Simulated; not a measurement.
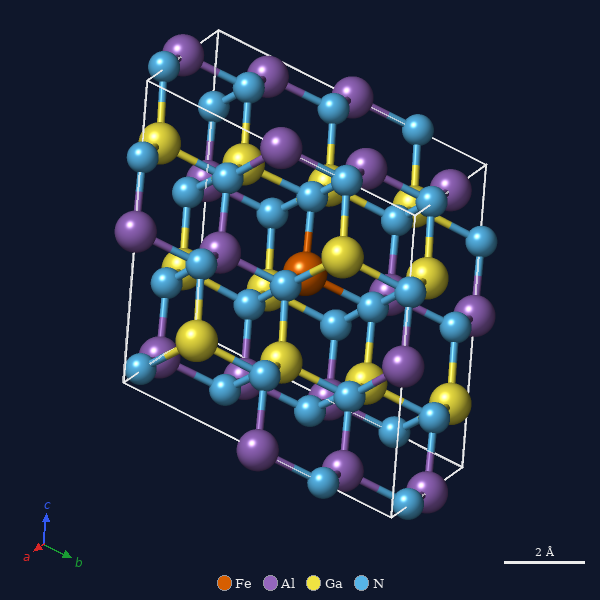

The crystal in a ball-and-stick representation, seen slightly off an axis. The outline marks the supercell. The host is AlGaN2, in a cell of 32 sites, and the cell is neutral.

> Which point defect does the cell hold?

Iron on an aluminium site (a substitutional impurity). It is bonded to four N in a tetrahedral arrangement at about 2.0 Å.

Electronic-structure method: unnamed code, DFT PBE, scalar-relativistic, plane waves, PAW. Parameters: plane-wave cutoff 420 eV, 2×2×2 k-points, Gaussian smearing of 0.01 eV, collinear spins.

> Is there a net spin in the supercell?

Yes, a net moment of 5.0 μB per cell in this solution.

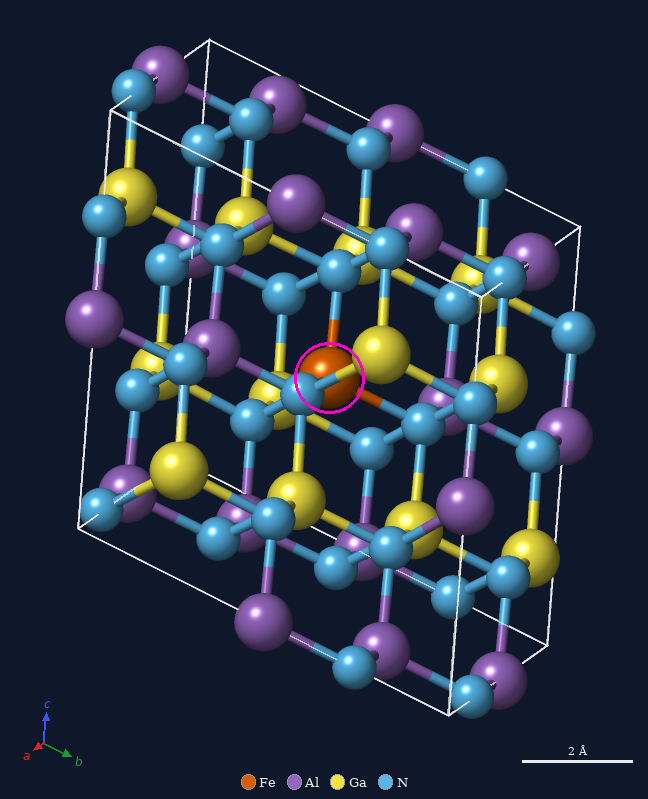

The same cell with a ring at the defect's site.

The atoms were relaxed in the host's cell with the program, DFT PBE, scalar-relativistic, plane waves, PAW.

Run time: the PBE relaxation behind this (32 atoms in its input) needed 19 s of wall time on 4 threads of Intel Xeon 6975P-C (Granite Rapids), with a peak memory of 1.4 GiB. The machine was shared, so the time is rough. The program was a development build.
